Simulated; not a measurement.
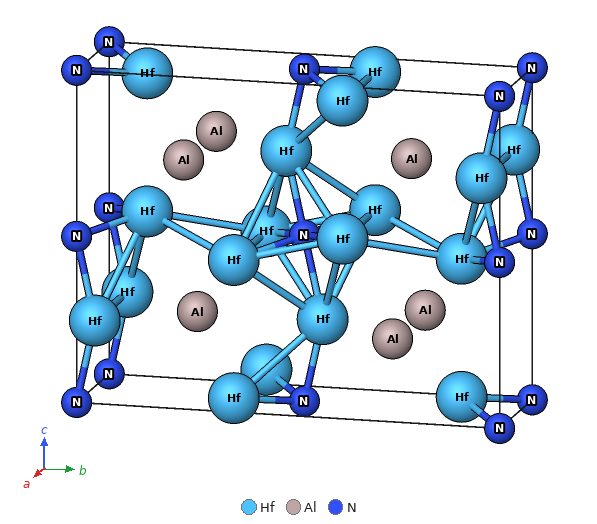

Ball-and-stick drawing of the structure, looking slightly off an axis. The conventional unit cell is outlined; an atom on or near a face, edge or corner is repeated at each equivalent position. Cell: a = 3.32 Å, b = 11.40 Å, c = 8.90 Å, α = 90.00°, β = 90.00°, γ = 90.00°.

The cell started as a structure listed in the Materials Project. Earlier steps of the study, as a rule a relaxation of our own, may have changed the cell and positions, so they can lie some per cent off the listed ones. It was run through an electronic-structure code as a DFT input.

> Explain the picture.

Chemical formula Hf$_{3}$AlN. Its lattice is base-centred orthorhombic, its space group Cmcm (No. 63). In the cell are 12 Hf, 4 Al, 4 N, which makes 4 formula units.

Calculation details: DFT PBE, scalar-relativistic, plane waves, PAW; plane waves up to 420 eV, k-points about 0.18 Å⁻¹ apart, Gaussian smearing of 0.1 eV, no spin polarisation.

> Metal or not?

A metal: bands cross the Fermi level.

> List the Bader charges.

Hf +0.95 to +1.08 e; Al -1.19 e; N -1.93 e.

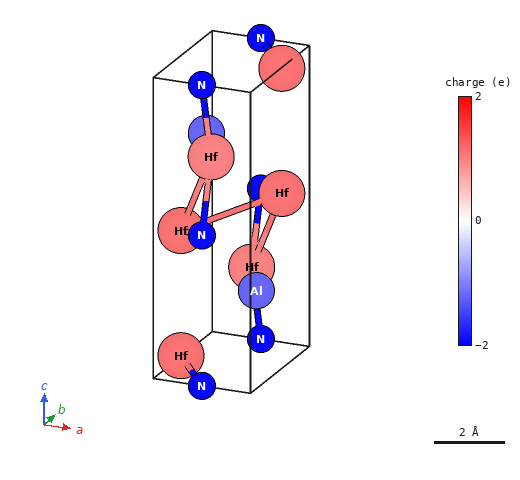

The atoms coloured by those charges. The run's cell of 10 atoms is drawn in a reduced setting, so axes and origin can differ from the first picture.

> Does the calculation find this structure at rest?

Yes. All forces vanish to within 0.01 eV/Å. The pressure is 0.0 GPa, close to zero.

The PBE single point behind this (10 atoms in its input) took 10 min of wall time on one thread of Arm Neoverse V2, with a peak memory of 2.3 GiB. The command was `dft run input.yaml --threads 1 --pin off --max-ram 2560MiB --backend cpu --events-out ev --progress --plain --runs-dir out`. The host was shared, so the time is rough. The program was a development build.
